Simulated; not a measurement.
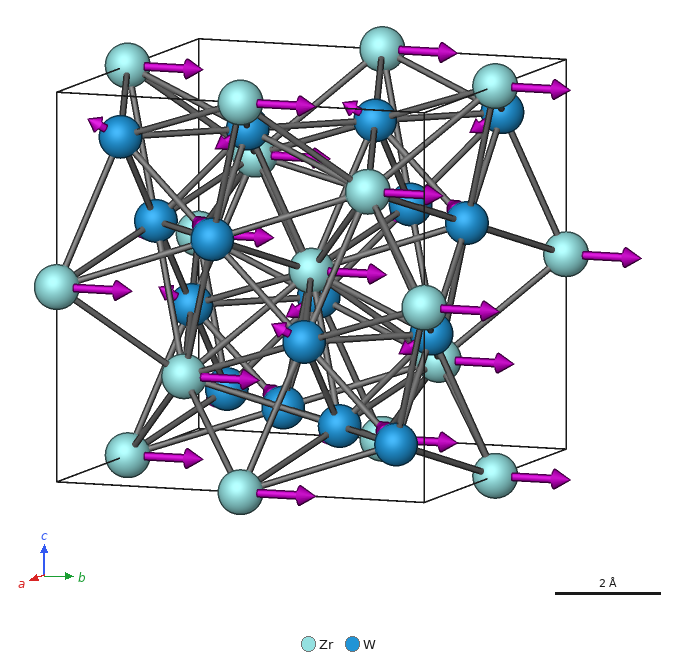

One vibrational mode of a crystal of ZrW2 at 0.98 times its rest volume at the zone centre. The purple arrows give the relative displacements of the atoms. The picture is a ball-and-stick view of the conventional cell (4 times the calculation's cell), seen slightly off an axis. Lengths and directions refer to the drawn axes.

The calculation used DFT PBEsol, scalar-relativistic, plane waves, PAW.

Input
```yaml
crystal:
  lattice:
    - [0.0, 3.7645251107, 3.7645251107]
    - [3.7645251107, 0.0, 3.7645251107]
    - [3.7645251107, 3.7645251107, 0.0]
  atoms:
    - { symbol: Zr, position: [0.5, 0.5, 0.5] }
    - { symbol: Zr, position: [0.75, 0.75, 0.75] }
    - { symbol: W, position: [0.125, 0.125, 0.125] }
    - { symbol: W, position: [0.625, 0.125, 0.125] }
    - { symbol: W, position: [0.125, 0.125, 0.625] }
    - { symbol: W, position: [0.125, 0.625, 0.125] }
basis:
  ecutwfc: 420
kpoints:
  mp_grid: { grid: [8, 8, 8] }
hamiltonian:
  xc: pbesol
scf:
  occupations: { method: fermi_dirac, width: 0.15 }
output:
  eigenvalues: true
phonons:
  method: dfpt
  eigenvectors: true
```

The frequencies depend somewhat on the k-mesh and the smearing.

Q: Give the symmetry, activity and frequency of this mode.

A: This is the T₁u mode (triply degenerate; one member of the set is drawn) at 21.1 meV, optical level 2 of 6, counted from below, infrared-active by symmetry. The kinetic energy is shared as Zr 67 %, W 33 %. In this calculation the crystal has no gap, so free carriers would screen its infrared response.

Timing: the PBEsol phonon run behind this took 1.8 min on 2 threads (processor not recorded). The program was a development build.
